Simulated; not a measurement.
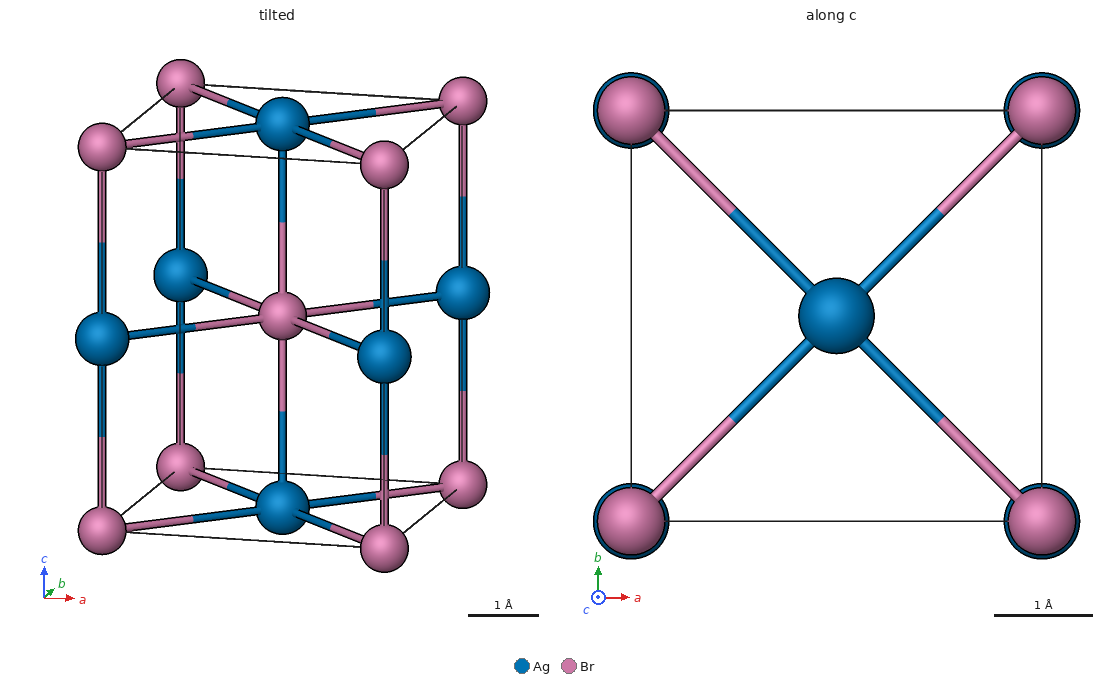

Drawn in the ball-and-stick manner and seen slightly off an axis and along the c axis. Atoms at the boundary of the conventional unit cell (the box) are drawn once for each face, edge or corner they touch.

AgBr, space group I4/mmm (No. 139), a = 4.196 Å, b = 4.196 Å, c = 5.640 Å, α = 90.00°, β = 90.00°, γ = 90.00°. The starting point was a structure listed in the Materials Project. The cell was then strained or its atoms displaced on purpose. It was run through an electronic-structure code as a DFT input.

This one geometry was computed with an electronic-structure code (DFT, plane waves, PAW) at three levels of theory: r2SCAN, PBE and HSE06. It was relaxed with r2SCAN and then strained.

How does the band gap change with the level of theory?

PBE: a gap of 0.56 eV, indirect; r2SCAN: a gap of 1.16 eV, indirect; HSE06: a gap of 1.90 eV, indirect.

Collect the results in a table.

| level | cutoff (eV) | k-mesh of the run's cell | gap (eV) | pressure (GPa) |
| --- | --- | --- | --- | --- |
| r2SCAN | 500 | 6×6×4 | 1.16 | -0.9 |
| PBE | 420 | 6×6×4 | 0.56 | 0.4 |
| HSE06 | 420 | 4×4×4 | 1.90 | 0.2 |

Gaps are taken on the k-mesh, the band path or extra points of each run.

Wall-clock times with 4 atoms in the input: PBE single point, 2.6 s; r2SCAN single point, 6.5 s; HSE06 single point, 60 s. They ran on 4 threads of Arm Neoverse V2. Each time covers all that its run computed. The hosts were shared, so the times are rough. The program was a development build.
